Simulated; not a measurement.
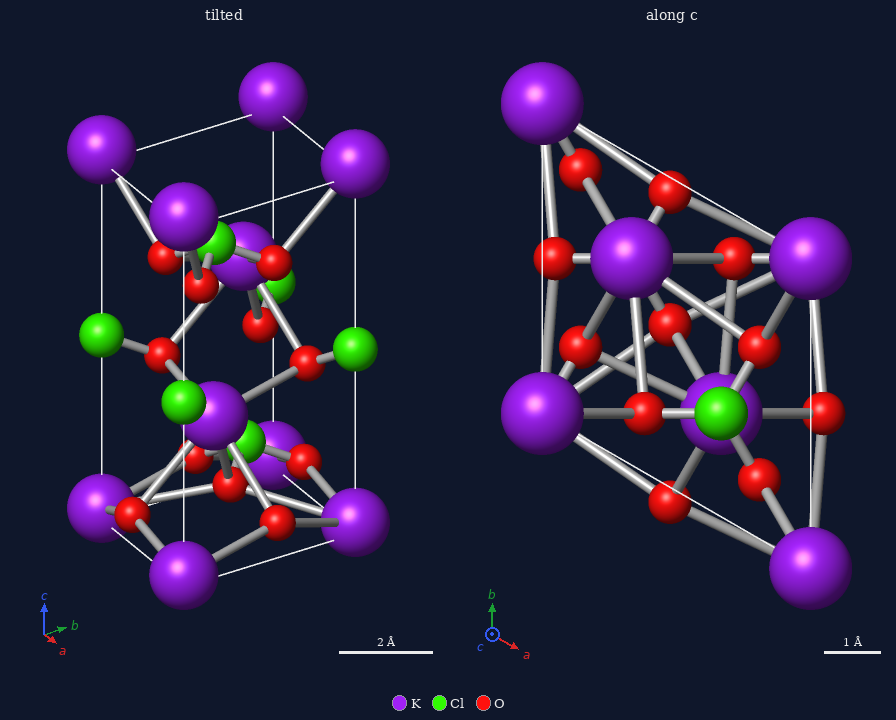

A ball-and-stick rendering, viewed slightly off an axis and along the c axis. One conventional unit cell is framed, with atoms on its boundary repeated.

**What is the formula unit?**

KClO$_{3}$. The cell holds 3 K, 3 Cl, 9 O, counting shared atoms by their share.

**What are the crystal system and the lattice centring?**

Rhombohedral (trigonal R) lattice; the crystal system is trigonal.

**Identify the space group.**

R3m (No. 160), with K on 3a, Cl on 3a and O on 9b.

Origin of the cell: a structure as deposited in the Crystallography Open Database. Relaxation method: unnamed code, DFT LDA, scalar-relativistic, plane waves, PAW.

Run time: the LDA cell relaxation behind this (5 atoms in its input) took 57 s (wall time) on one thread of Intel Xeon 6975P-C (Granite Rapids). The host was shared, and the program was a development build.
